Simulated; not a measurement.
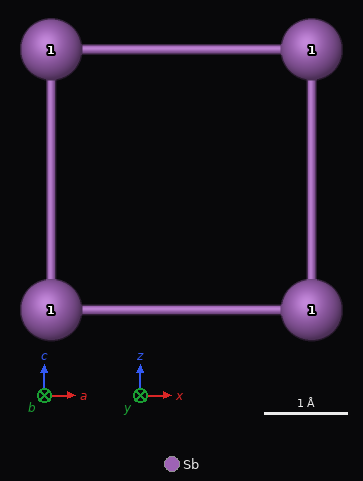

Solid Sb (Pm-3m): the cell is strained equally along x and y and separately along z, with the atoms kept at their fractional coordinates. x, y and z are the Cartesian axes of the input. The picture shows the reference cell. The picture is a ball-and-stick view of the cell of the calculation, seen along the b axis.

Computed with DFT r2SCAN, scalar-relativistic, plane waves, PAW. Set-up: plane-wave cutoff 500 eV; k-point mesh 16 × 16 × 16; occupations gaussian; smearing width 0.15 eV; no spin polarisation. Energies (free energies at the smearing named) are counted from the cell as listed in its source, which wasn't relaxed.

```
Sb
1.0
     3.16000    0.00000    0.00000
     0.00000    3.16000    0.00000
     0.00000    0.00000    3.16000
Sb
1
Direct
  0.00000 0.00000 0.00000
```

> What energies does the calculation give on a grid with rows −0.080, −0.040, 0.000, 0.040, 0.080 and columns −0.080, −0.040, 0.000, 0.040, 0.080 (strain along x and y; strain along z)?

Rows: strain along x and y; columns: strain along z; values in meV/atom.

|  | −0.080 | −0.040 | 0.000 | 0.040 | 0.080 |
| --- | --- | --- | --- | --- | --- |
| −0.080 | 179 | 111 | 100 | 116 | 156 |
| −0.040 | 44 | −13 | −13 | 21 | 74 |
| 0.000 | 28 | −12 | 0 | 43 | 106 |
| 0.040 | 99 | 66 | 89 | 143 | 213 |
| 0.080 | 224 | 198 | 225 | 287 | 366 |

In pairs of (strain along x and y; strain along z): the lowest computed points lie at (−0.040, −0.040), (−0.040, 0.000) (−13 meV/atom), the highest at (0.080, 0.080) (366 meV/atom). The valley is tilted: raising the in-plane strain is made harder by raising the strain along z. Over the ranges scanned the energy rises more along the first axis, the in-plane strain. The pressure runs from −9.1 GPa at (0.080, 0.080) to 16.1 GPa at (−0.080, −0.080).

Time and hardware: 25 of the runs behind this (r2SCAN single point) needed 7.1 to 25 s of wall time each (median 19 s), on one thread of Arm Neoverse V1. Launch command: `dft run input.yaml --threads 1 --pin off --max-ram 2560MiB --backend cpu --events-out ev --progress --plain --runs-dir out`. The hosts were shared, and the program was a development build.
